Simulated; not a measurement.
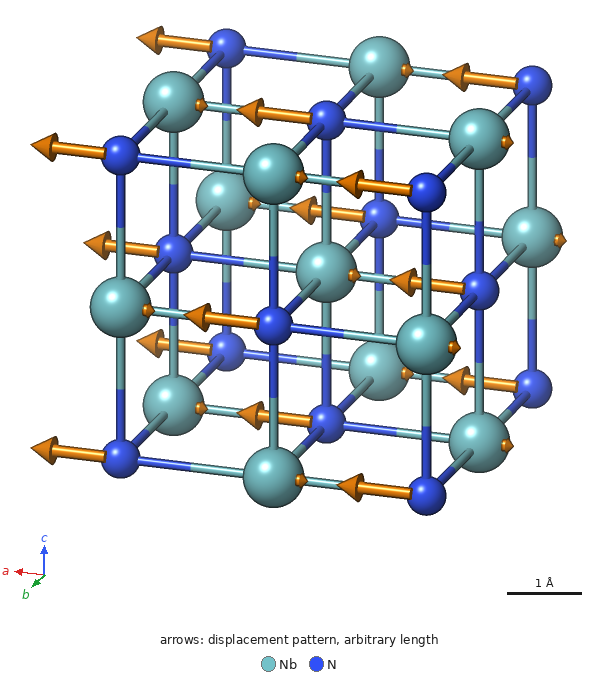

The lowest optical mode of crystalline NbN relaxed at 1 GPa, space group Fm-3m (No. 225), at the zone centre. Displacements are drawn as orange arrows; their common scale and sign are arbitrary. A ball-and-stick model of the conventional cell (4 times the calculation's cell), seen from a free direction. Lengths and directions refer to the drawn axes.

These are results of an electronic-structure code, DFT PBE, scalar-relativistic, plane waves, PAW, not measurements. (plane-wave cutoff 420 eV; k-point mesh 16 × 16 × 16; occupations fermi dirac; smearing width 0.15 eV; target pressure 1 GPa; no spin polarisation)

The frequencies depend somewhat on the k-mesh and the smearing.

Is this crystal at a minimum with respect to the drawn distortion?

Yes: this softest mode has a real frequency, and so have all others here. That speaks for this wave vector alone: the rest of the zone isn't judged here. This is the T₁u mode (triply degenerate; one member of the set is drawn) at 380 cm⁻¹, the only optical level, infrared-active by symmetry. The N sublattice moves against the Nb sublattice, along a; it stretches short N–Nb bonds (2.21 Å); the kinetic energy is shared as N 87 %, Nb 13 %. In this calculation the crystal has no gap, so free carriers would screen its infrared response.

Cost: the PBE phonon run behind this took 11 s (wall time) on one thread of AMD EPYC 9R45 (Zen 5), with a peak memory of 0.64 GiB. Launch command: `dft run input.yaml --threads 1 --pin off --max-ram 3072MiB --backend cpu --events-out ev --progress --plain --runs-dir out`. The host was shared, so the time is rough. The program was a development build.
